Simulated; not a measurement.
Ga$_{16}$P$_{15}$Se (cell with a defect)

The calculation's input:

```
crystal:
  lattice:
    - [5.4384489087, -5.4384489087, 5.4384489087]
    - [-5.4384489087, 5.4384489087, 5.4384489087]
    - [-5.4384489087, -5.4384489087, -5.4384489087]
  atoms:
    - { symbol: Ga, position: [0.25, 0.25, 0.5], spin: 0.2 }
    - { symbol: Ga, position: [0.5, 0.25, 0.25] }
    - { symbol: Ga, position: [0.75, 0.25, 0.0] }
    - { symbol: Ga, position: [0.0, 0.5, 0.5] }
    - { symbol: Ga, position: [0.25, 0.5, 0.25] }
    - { symbol: Ga, position: [0.0, 0.25, 0.75] }
    - { symbol: Ga, position: [0.75, 0.75, 0.5] }
    - { symbol: Ga, position: [0.5, 0.5, 0.0] }
    - { symbol: Ga, position: [0.75, 0.5, 0.75] }
    - { symbol: Ga, position: [0.0, 0.75, 0.25], spin: 0.2 }
    - { symbol: Ga, position: [0.5, 0.0, 0.5], spin: 0.2 }
    - { symbol: Ga, position: [0.25, 0.75, 0.0] }
    - { symbol: Ga, position: [0.75, 0.0, 0.25] }
    - { symbol: Ga, position: [0.5, 0.75, 0.75] }
    - { symbol: Ga, position: [0.0, 0.0, 0.0] }
    - { symbol: Ga, position: [0.25, 0.0, 0.75], spin: 0.2 }
    - { symbol: Se, position: [0.25, 0.0, 0.5], spin: 0.2 }
    - { symbol: P, position: [0.5, 0.0, 0.25] }
    - { symbol: P, position: [0.75, 0.0, 0.0] }
    - { symbol: P, position: [0.0, 0.25, 0.5] }
    - { symbol: P, position: [0.25, 0.25, 0.25] }
    - { symbol: P, position: [0.0, 0.0, 0.75] }
    - { symbol: P, position: [0.75, 0.5, 0.5] }
    - { symbol: P, position: [0.5, 0.25, 0.0] }
    - { symbol: P, position: [0.75, 0.25, 0.75] }
    - { symbol: P, position: [0.0, 0.5, 0.25] }
    - { symbol: P, position: [0.5, 0.75, 0.5] }
    - { symbol: P, position: [0.25, 0.5, 0.0] }
    - { symbol: P, position: [0.75, 0.75, 0.25] }
    - { symbol: P, position: [0.5, 0.5, 0.75] }
    - { symbol: P, position: [0.0, 0.75, 0.0] }
    - { symbol: P, position: [0.25, 0.75, 0.75] }
  host:
    lattice:
      - [0.0, 2.7192244544, 2.7192244544]
      - [2.7192244544, 0.0, 2.7192244544]
      - [2.7192244544, 2.7192244544, 0.0]
    atoms:
      - { symbol: Ga, position: [0.0, 0.0, 0.0] }
      - { symbol: P, position: [0.25, 0.25, 0.25] }
basis:
  ecutwfc: 420
  xc_grid: 2
kpoints:
  mp_grid: { grid: [2, 2, 2], shift: [0.5, 0.5, 0.5] }
hamiltonian:
  xc: pbesol
scf:
  occupations: { method: gaussian, width: 0.02 }
  lower_state_search: "off"
output:
  forces: true
  stress: false
  eigenvalues: true
  populations: true
  charged_corrections:
    defect_position: [0.25, 0.0, 0.5]
    epsilon: [[12.621, 0.0, 0.0], [0.0, 12.621, 0.0], [0.0, 0.0, 12.621]]
  write_density: true
  write_potential: true
  elf: true
  volumetric_format: npy
magnetization:
  spin_polarized: true
relax:
  adjacent_minimum: "off"
  f_tol: 0.03
  max_steps: 40
```

Launched as:

```sh
dft run input.yaml --threads 8 --pin off --max-ram 16384MiB --backend cpu --events-out ev --progress --plain --runs-dir out
```

The fields are those of the run's last geometry, not of the input's.

Spin-polarised.

Computed with DFT PBEsol, scalar-relativistic, plane waves, PAW.

Q: What will maps of the valence pseudo-density and electron localisation function show?

A: Ga–P (2.33 Å): ρ is about 0.57 e/Å³ halfway; the ELF peaks at about 0.90 in the valence shell of P, 0.9 Å from its nucleus, and is about 0.75 at the midpoint.
Ga–Se (2.52 Å): ρ is about 0.44 e/Å³ halfway, with its minimum of 0.38 e/Å³ about 1.1 Å from Ga; the ELF is about 0.65 at the midpoint.

Q: Metal or insulator at this level of theory?

A: It has no gap at the Fermi level at this level of theory.

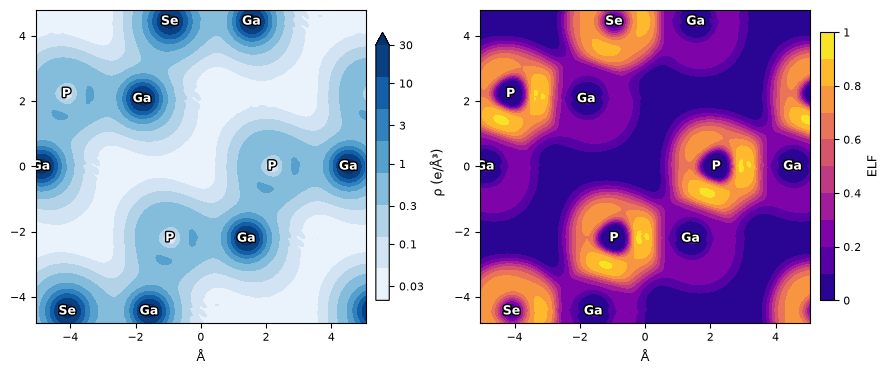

Computed valence pseudo-density and electron localisation function on the (101̄) plane of the calculation cell, in this order. 

Cost: the PBEsol relaxation behind this (32 atoms in its input) needed 89 s of wall time on 8 threads of Arm Neoverse V1, with a peak memory of 2.5 GiB. The machine was shared with other jobs. The program was a development build.
